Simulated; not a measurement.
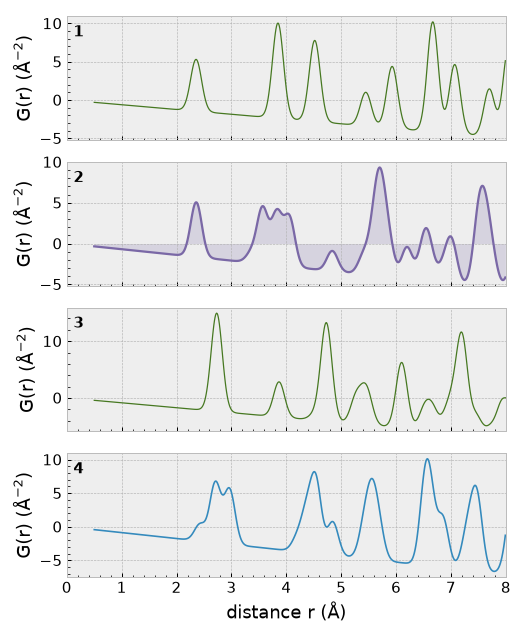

Simulated X-ray pair distribution function, G(r) = R(r)/r − 4πρ₀r, summed over the atomic distances of the structure with each pair weighted by the product of the atomic numbers (X-ray weights at Q = 0); every distance is a Gaussian of σ = 0.10 Å. There is no Q-range truncation.

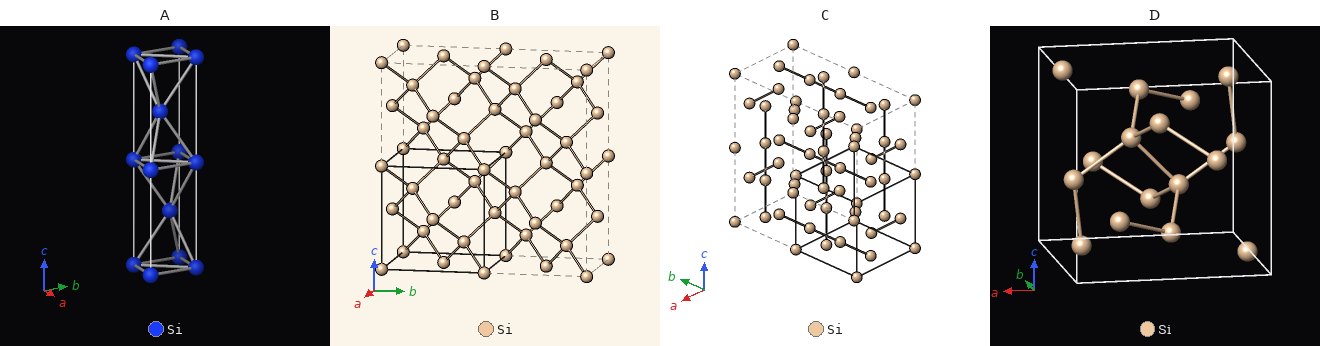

Candidate structures:

A. Si, a = 2.719 Å, b = 2.719 Å, c = 9.020 Å, α = 90.00°, β = 90.00°, γ = 120.00°, P6_3/mmc

B. Si, a = 5.445 Å, b = 5.445 Å, c = 5.445 Å, α = 90.00°, β = 90.00°, γ = 90.00°, Fd-3m

C. Si, a = 4.851 Å, b = 4.851 Å, c = 4.851 Å, α = 90.00°, β = 90.00°, γ = 90.00°, Pm-3n

D. Si, a = 6.600 Å, b = 6.600 Å, c = 6.600 Å, α = 90.00°, β = 90.00°, γ = 90.00°, Ia-3

Origins: A, the end point of a relaxation with DFT, PBE, plane waves (420 eV) with PAW, scalar-relativistic; the starting structure was generated, so it need not be a known form of this composition; B, the input geometry of an electronic-structure calculation (not necessarily at equilibrium); C, the end point of a relaxation with DFT, LDA (PW92), plane waves (420 eV) with PAW, scalar-relativistic; the starting structure was generated, so it need not be a known form of this composition; D, coordinates from a relaxation with the program, DFT, PBEsol, plane waves (420 eV) with PAW, scalar-relativistic.

### Which PDF belongs to which candidate?

curve 1 is B (Si, first clear peaks at 2.36 Å (Si–Si) and 3.85 Å (Si–Si)); curve 2 is D (Si, first clear peaks at 2.36 Å (Si–Si) and 3.57 Å (Si–Si)); curve 3 is A (Si, first clear peaks at 2.73 Å (Si–Si) and 3.87 Å (Si–Si)); curve 4 is C (Si, first clear peaks at 2.71 Å (Si–Si) and 2.95 Å (Si–Si)).

Run times: 4 timed runs behind this (inputs of 2 to 8 atoms) took 0.56 to 25 s of wall time each, on 1 to 4 threads of Arm Neoverse V1 (where recorded). Among them: PBEsol relaxation (8 atoms), 2.5 s on 4 threads; PBE relaxation (4 atoms), 25 s on one thread. This isn't a like-for-like benchmark. Some hosts were shared with other jobs. The program was a development build.
